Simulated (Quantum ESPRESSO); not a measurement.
## Relaxation of cell and atoms, with input and output: AgAu

The run: relaxation of cell and atoms of AgAu (R-3m, 2 atoms in the cell). Method and program: Kohn-Sham DFT of a periodic cell, PBEsol with D3(BJ), GBRV 1.5 PBEsol, no spin polarisation (Quantum ESPRESSO 7.5).

The structure derives from a Materials Project entry.

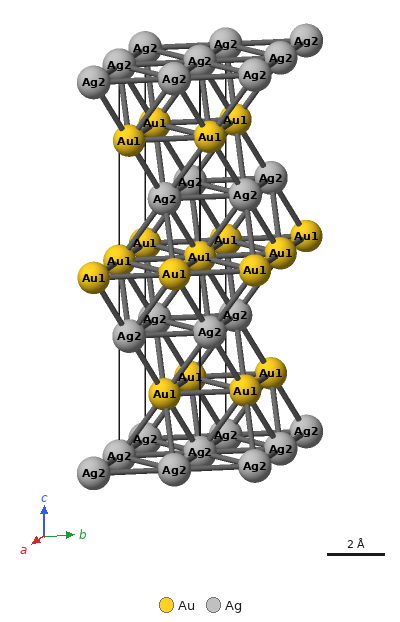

Figure 1. The input geometry (ball-and-stick view of the cell 3 times as large as that of the calculation, set on its symmetry axes, repeated 2 × 2 × 1, seen slightly off an axis; atoms are numbered from 1 in the order of the input). An atom can appear more than once, as a periodic image.

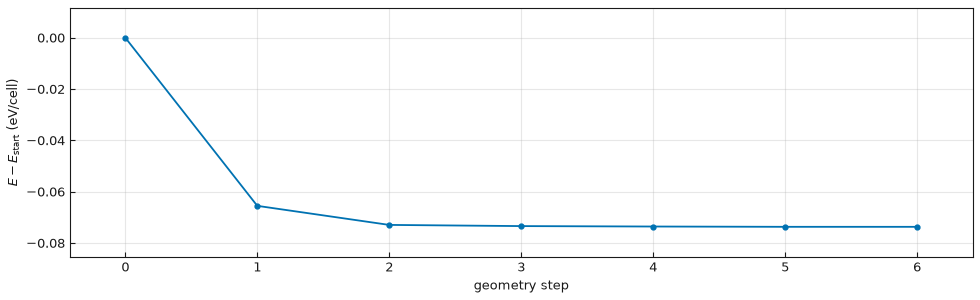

Figure 2. Progress of the relaxation, step by step (steps are counted from 0).

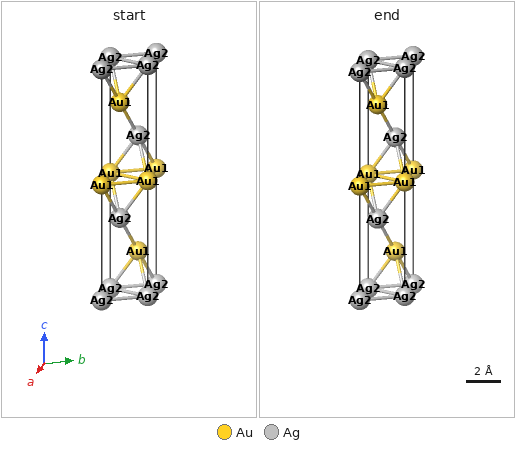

Figure 3. Before (left) and after (right) the relaxation, at one scale (ball-and-stick view of the cell 3 times as large as that of the calculation, set on its symmetry axes, seen slightly off an axis). The atoms keep their places relative to the cell (all moves are under 0.005 Å). Cell: a = b 2.915 → 2.836 Å (−2.7 %), c 14.192 → 14.007 Å (−1.3 %). Volume −6.6 %. Among the contacts that change: Ag2–Ag2 2.915 → 2.836 Å, Au1–Au1 2.915 → 2.836 Å, Au1–Ag2 2.903 → 2.852 Å. The space group stays R-3m (No. 166). After 6 geometry steps the energy has fallen by 73.7 meV per cell of the calculation. All forces vanish by symmetry, so only the cell relaxes. (Atoms are counted from 1 in the order of the input.)

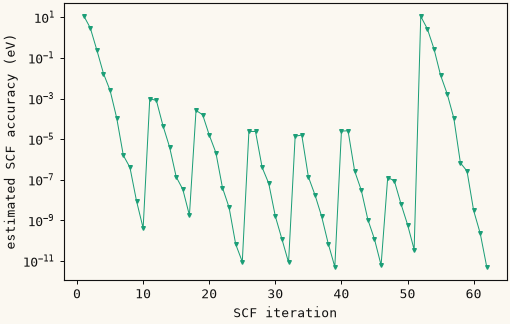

Figure 4. Convergence of the self-consistent field: estimated SCF accuracy against the iteration. The field takes 62 iterations in all.

The input and output of the run follow.

Input
```
&CONTROL
  calculation = 'vc-relax'
  prefix = 'pwscf'
  outdir = './tmp'
  pseudo_dir = './pseudo'
  tprnfor = .true.
  tstress = .true.
  disk_io = 'low'
  nstep = 40
  forc_conv_thr = 0.0004
  etot_conv_thr = 1d-05
/
&SYSTEM
  ibrav = 0
  nat = 2
  ntyp = 2
  ecutwfc = 56
  ecutrho = 448
  nbnd = 22
  occupations = 'smearing'
  smearing = 'fd'
  degauss = 0.00367493
  vdw_corr = 'grimme-d3'
  dftd3_version = 4
/
&ELECTRONS
  conv_thr = 4d-10
  electron_maxstep = 120
  mixing_beta = 0.5
/
&IONS
  ion_dynamics = 'bfgs'
/
&CELL
  cell_dynamics = 'bfgs'
  press = 0
  press_conv_thr = 0.3
/
ATOMIC_SPECIES
Au   196.9666 au_pbesol_v1.uspp.F.UPF
Ag   107.8682 ag_pbesol_v1.4.uspp.F.UPF
CELL_PARAMETERS angstrom
   1.4575878671    0.8415387474    4.7306410783
  -1.4575878671    0.8415387474    4.7306410783
   0.0000000000   -1.6830774949    4.7306410783
ATOMIC_POSITIONS crystal
Au     0.5000000000    0.5000000000    0.5000000000
Ag     0.0000000000    0.0000000000    0.0000000000
K_POINTS automatic
11 11 11 0 0 0
```

Command:
```bash
OMP_NUM_THREADS=1 mpirun -n 2 pw.x -nk 2 -in pw.in > pw.out
```

Log
```
This program is part of the open-source Quantum ESPRESSO suite
     for quantum simulation of materials; please cite
         "P. Giannozzi et al., J. Phys.:Condens. Matter 21 395502 (2009);
         "P. Giannozzi et al., J. Phys.:Condens. Matter 29 465901 (2017);
         "P. Giannozzi et al., J. Chem. Phys. 152 154105 (2020);
          URL
     in publications or presentations arising from this work. More details at

     Message from routine setup:
     using ibrav=0 with symmetry is DISCOURAGED, use correct ibrav instead

     K-points division:     npool     =       2
     Subspace diagonalization in iterative solution of the eigenvalue problem:
     a serial algorithm will be used

     G-vector sticks info
     --------------------
     sticks:   dense  smooth     PW     G-vecs:    dense   smooth      PW
     Sum        1783     895    299                37585    13267    2587

     Using Slab Decomposition

     bravais-lattice index     =            0
     lattice parameter (alat)  =       9.4886  a.u.
     unit-cell volume          =     234.9507 (a.u.)^3
     number of atoms/cell      =            2
     number of atomic types    =            2
     number of electrons       =        30.00
     number of Kohn-Sham states=           22
     kinetic-energy cutoff     =      56.0000  Ry
     charge density cutoff     =     448.0000  Ry
     scf convergence threshold =      4.0E-10
     mixing beta               =       0.5000
     number of iterations used =            8  plain     mixing
     energy convergence thresh.=      1.0E-05
     force convergence thresh. =      4.0E-04
     press convergence thresh. =      3.0E-01
     Exchange-correlation= SLA  PW   PSX  PSC
                           (   1   4  10   8   0   0   0)
     nstep                     =           40

     celldm(1)=   9.488555  celldm(2)=   0.000000  celldm(3)=   0.000000
     celldm(4)=   0.000000  celldm(5)=   0.000000  celldm(6)=   0.000000

     crystal axes: (cart. coord. in units of alat)
               a(1) = (   0.290291   0.167600   0.942147 )
               a(2) = (  -0.290291   0.167600   0.942147 )
               a(3) = (   0.000000  -0.335199   0.942147 )

     reciprocal axes: (cart. coord. in units 2 pi/alat)
               b(1) = (  1.722410  0.994434  0.353802 )
               b(2) = ( -1.722410  0.994434  0.353802 )
               b(3) = (  0.000000 -1.988867  0.353802 )

     PseudoPot. # 1 for Au read from file:
     au_pbesol_v1.uspp.F.UPF
     Pseudo is Ultrasoft + core correction, Zval = 11.0
     Generated by new atomic code, or converted to UPF format
     Using radial grid of  985 points,  7 beta functions with:
                l(1) =   0
                l(2) =   0
                l(3) =   1
                l(4) =   1
                l(5) =   2
                l(6) =   2
                l(7) =   3
     Q(r) pseudized with  6 coefficients,  rinner =    1.900   1.900   1.900
                                                       1.900   1.900   1.900
                                                       1.900

     PseudoPot. # 2 for Ag read from file:
     ag_pbesol_v1.4.uspp.F.UPF
     Pseudo is Ultrasoft + core correction, Zval = 19.0
     Generated by new atomic code, or converted to UPF format
     Using radial grid of  887 points,  6 beta functions with:
                l(1) =   0
                l(2) =   0
                l(3) =   1
                l(4) =   1
                l(5) =   2
                l(6) =   2
     Q(r) pseudized with  6 coefficients,  rinner =    1.300   1.300   1.300
                                                       1.300   1.300

     atomic species   valence    mass     pseudopotential
     Au               11.00   196.96660     Au( 1.00)
     Ag               19.00   107.86820     Ag( 1.00)

     12 Sym. Ops., with inversion, found

   Cartesian axes

     site n.     atom                  positions (alat units)
         1        Au     tau(   1) = (   0.0000000  -0.0000000   1.4132209  )
         2        Ag     tau(   2) = (   0.0000000   0.0000000   0.0000000  )

     --------------------------------------------
     DFT-D3 Dispersion Correction (3-body terms):
     --------------------------------------------
       Reference C6 values for interpolation:

         atom   Coordination number   C6
         Ag         0.000           853.49
         Ag         0.968           537.23
         Au         0.000           684.71
         Au         0.985           634.31

       Values used:

         atom   Coordination number  R0_AB[au]  C6      C8
         Au         8.024            3.077    634.31  61970.00
         Ag         8.420            3.147    537.23  47741.54

         Molecular C6 ( Ry / a.u.^6 ) =      2336.26

     number of k points=   146  Fermi-Dirac smearing, width (Ry)=  0.0037

     Number of k-points >= 100: set verbosity='high' to print them.

     Dense  grid:    37585 G-vectors     FFT dimensions: (  64,  64,  64)

     Smooth grid:    13267 G-vectors     FFT dimensions: (  45,  45,  45)

     Check: negative core charge=   -0.000002

     Initial potential from superposition of free atoms

     starting charge      29.4998, renormalised to      30.0000
     Starting wfcs are   22 randomized atomic wfcs

     Self-consistent Calculation

     iteration #  1     ecut=    56.00 Ry     beta= 0.50
     Davidson diagonalization with overlap
     ethr =  1.00E-02,  avg # of iterations =  5.2

     total energy              =    -410.08341171 Ry
     estimated scf accuracy    <       0.86024743 Ry

     iteration #  2     ecut=    56.00 Ry     beta= 0.50
     Davidson diagonalization with overlap
     ethr =  2.87E-03,  avg # of iterations =  2.0

     total energy              =    -410.33612592 Ry
     estimated scf accuracy    <       0.22136907 Ry

     iteration #  3     ecut=    56.00 Ry     beta= 0.50
     Davidson diagonalization with overlap
     ethr =  7.38E-04,  avg # of iterations =  2.1

     total energy              =    -410.37960747 Ry
     estimated scf accuracy    <       0.01789404 Ry

     iteration #  4     ecut=    56.00 Ry     beta= 0.50
     Davidson diagonalization with overlap
     ethr =  5.96E-05,  avg # of iterations =  2.7

     total energy              =    -410.38337077 Ry
     estimated scf accuracy    <       0.00122913 Ry

     iteration #  5     ecut=    56.00 Ry     beta= 0.50
     Davidson diagonalization with overlap
     ethr =  4.10E-06,  avg # of iterations =  4.5

     total energy              =    -410.38360562 Ry
     estimated scf accuracy    <       0.00018717 Ry

     iteration #  6     ecut=    56.00 Ry     beta= 0.50
     Davidson diagonalization with overlap
     ethr =  6.24E-07,  avg # of iterations =  2.1

     total energy              =    -410.38365219 Ry
     estimated scf accuracy    <       0.00000775 Ry

     iteration #  7     ecut=    56.00 Ry     beta= 0.50
     Davidson diagonalization with overlap
     ethr =  2.58E-08,  avg # of iterations =  2.4

     total energy              =    -410.38365376 Ry
     estimated scf accuracy    <       0.00000012 Ry

     iteration #  8     ecut=    56.00 Ry     beta= 0.50
     Davidson diagonalization with overlap
     ethr =  3.98E-10,  avg # of iterations =  3.8

     total energy              =    -410.38365384 Ry
     estimated scf accuracy    <       0.00000003 Ry

     iteration #  9     ecut=    56.00 Ry     beta= 0.50
     Davidson diagonalization with overlap
     ethr =  1.16E-10,  avg # of iterations =  2.0

     total energy              =    -410.38365385 Ry
     estimated scf accuracy    <          6.6E-10 Ry

     iteration # 10     ecut=    56.00 Ry     beta= 0.50
     Davidson diagonalization with overlap
     ethr =  2.20E-12,  avg # of iterations =  2.3

     End of self-consistent calculation

     Number of k-points >= 100: set verbosity='high' to print the bands.

     the Fermi energy is    15.8649 ev

!    total energy              =    -410.38365385 Ry
     estimated scf accuracy    <          3.1E-11 Ry
     smearing contrib. (-TS)   =      -0.00021583 Ry
     internal energy E=F+TS    =    -410.38343802 Ry

     The total energy is F=E-TS. E is the sum of the following terms:
     one-electron contribution =    -139.16880816 Ry
     hartree contribution      =      92.16845051 Ry
     xc contribution           =     -90.64678234 Ry
     ewald contribution        =    -272.66197935 Ry
     DFT-D3 Dispersion         =      -0.07431869 Ry

     convergence has been achieved in  10 iterations

     Forces acting on atoms (cartesian axes, Ry/au):

     atom    1 type  1   force =    -0.00000000    0.00000000    0.00000000
     atom    2 type  2   force =     0.00000000    0.00000000    0.00000000

     Total force =     0.000000     Total SCF correction =     0.000000

     Computing stress (Cartesian axis) and pressure

          total   stress  (Ry/bohr**3)                   (kbar)     P=      -92.33
  -0.00067533  -0.00000000   0.00000000          -99.34       -0.00        0.00
  -0.00000000  -0.00067533  -0.00000000           -0.00      -99.34       -0.00
  -0.00000000  -0.00000000  -0.00053225           -0.00       -0.00      -78.30

     BFGS Geometry Optimization
     Energy error            =      7.1E-03 Ry
     Gradient error          =      7.8E-31 Ry/Bohr
     Cell gradient error     =      9.9E+01 kbar

     number of scf cycles    =   1
     number of bfgs steps    =   0

     enthalpy           new  =    -410.3836538518 Ry

     new trust radius        =       0.0517574151 bohr
     new conv_thr            =       0.0000000004 Ry

     new unit-cell volume =    224.06256 a.u.^3 (    33.20265 Ang^3 )
     density =     15.24547 g/cm^3

CELL_PARAMETERS (angstrom)
   1.432979150   0.827330898   4.667693453
  -1.432979150   0.827330898   4.667693453
  -0.000000000  -1.654661796   4.667693453

ATOMIC_POSITIONS (crystal)
Au               0.5000000000        0.5000000000        0.5000000000
Ag               0.0000000000        0.0000000000        0.0000000000

     NEW-OLD atomic charge density approx. for the potential
     New effective cutoffs (rho, wfc):  463.02   57.93

     Check: negative core charge=   -0.000002

     Self-consistent Calculation

[... 42 further cycles ...]
     iteration #  2     ecut=    56.00 Ry     beta= 0.50
     Davidson diagonalization with overlap
     ethr =  2.74E-03,  avg # of iterations =  2.0

     total energy              =    -410.34366614 Ry
     estimated scf accuracy    <       0.19766847 Ry

     iteration #  3     ecut=    56.00 Ry     beta= 0.50
     Davidson diagonalization with overlap
     ethr =  6.59E-04,  avg # of iterations =  2.0

     total energy              =    -410.38425221 Ry
     estimated scf accuracy    <       0.02029206 Ry

     iteration #  4     ecut=    56.00 Ry     beta= 0.50
     Davidson diagonalization with overlap
     ethr =  6.76E-05,  avg # of iterations =  1.9

     total energy              =    -410.38843685 Ry
     estimated scf accuracy    <       0.00102440 Ry

     iteration #  5     ecut=    56.00 Ry     beta= 0.50
     Davidson diagonalization with overlap
     ethr =  3.41E-06,  avg # of iterations =  4.7

     total energy              =    -410.38860170 Ry
     estimated scf accuracy    <       0.00012744 Ry

     iteration #  6     ecut=    56.00 Ry     beta= 0.50
     Davidson diagonalization with overlap
     ethr =  4.25E-07,  avg # of iterations =  2.0

     total energy              =    -410.38863314 Ry
     estimated scf accuracy    <       0.00000805 Ry

     iteration #  7     ecut=    56.00 Ry     beta= 0.50
     Davidson diagonalization with overlap
     ethr =  2.68E-08,  avg # of iterations =  2.1

     total energy              =    -410.38863473 Ry
     estimated scf accuracy    <       0.00000005 Ry

     iteration #  8     ecut=    56.00 Ry     beta= 0.50
     Davidson diagonalization with overlap
     ethr =  1.60E-10,  avg # of iterations =  3.9

     total energy              =    -410.38863477 Ry
     estimated scf accuracy    <       0.00000002 Ry

     iteration #  9     ecut=    56.00 Ry     beta= 0.50
     Davidson diagonalization with overlap
     ethr =  7.73E-11,  avg # of iterations =  2.0

     total energy              =    -410.38863477 Ry
     estimated scf accuracy    <          2.3E-10 Ry

     iteration # 10     ecut=    56.00 Ry     beta= 0.50
     Davidson diagonalization with overlap
     ethr =  7.61E-13,  avg # of iterations =  3.2

     total energy              =    -410.38863477 Ry
     estimated scf accuracy    <          1.7E-11 Ry

     iteration # 11     ecut=    56.00 Ry     beta= 0.50
     Davidson diagonalization with overlap
     ethr =  1.00E-13,  avg # of iterations =  1.9

     End of self-consistent calculation

     Number of k-points >= 100: set verbosity='high' to print the bands.

     the Fermi energy is    17.3764 ev

!    total energy              =    -410.38863477 Ry
     estimated scf accuracy    <          3.6E-13 Ry
     smearing contrib. (-TS)   =      -0.00024031 Ry
     internal energy E=F+TS    =    -410.38839446 Ry

     The total energy is F=E-TS. E is the sum of the following terms:
     one-electron contribution =    -129.91576679 Ry
     hartree contribution      =      89.05174079 Ry
     xc contribution           =     -90.74652762 Ry
     ewald contribution        =    -278.69894627 Ry
     DFT-D3 Dispersion         =      -0.07889457 Ry

     convergence has been achieved in  11 iterations

     Forces acting on atoms (cartesian axes, Ry/au):

     atom    1 type  1   force =     0.00000000   -0.00000000    0.00000000
     atom    2 type  2   force =    -0.00000000    0.00000000   -0.00000000

     Total force =     0.000000     Total SCF correction =     0.000000

     Computing stress (Cartesian axis) and pressure

          total   stress  (Ry/bohr**3)                   (kbar)     P=        2.78
   0.00002048   0.00000000   0.00000000            3.01        0.00        0.00
  -0.00000000   0.00002048   0.00000000           -0.00        3.01        0.00
   0.00000000   0.00000000   0.00001562            0.00        0.00        2.30

=------------------------------------------------------------------------------=
   JOB DONE.
=------------------------------------------------------------------------------=
```

Summary

- outcome: converged
- space group (tolerance 0.01 Å): R-3m (166)
- electrons treated: 30
- free energy: −5583.6218 eV
- Fermi energy: 17.376 eV
- gap on the k-point mesh: none (metallic)
- pressure: 0.28 GPa
- final volume: 32.53 Å³
- largest force (length of the vector) at the end: under 0.001 eV/Å
- final cell: a = 4.948 Å, b = 4.948 Å, c = 4.948 Å, α = 33.31°, β = 33.31°, γ = 33.31°
- hardware: 2 threads of Intel Xeon (Granite Rapids), 192 GiB of memory available, shared host
- wall time: 6 min (CPU time 12 min)
- peak memory: 0.52 GiB

Notes

Spin–orbit coupling is left out, which matters for Au.
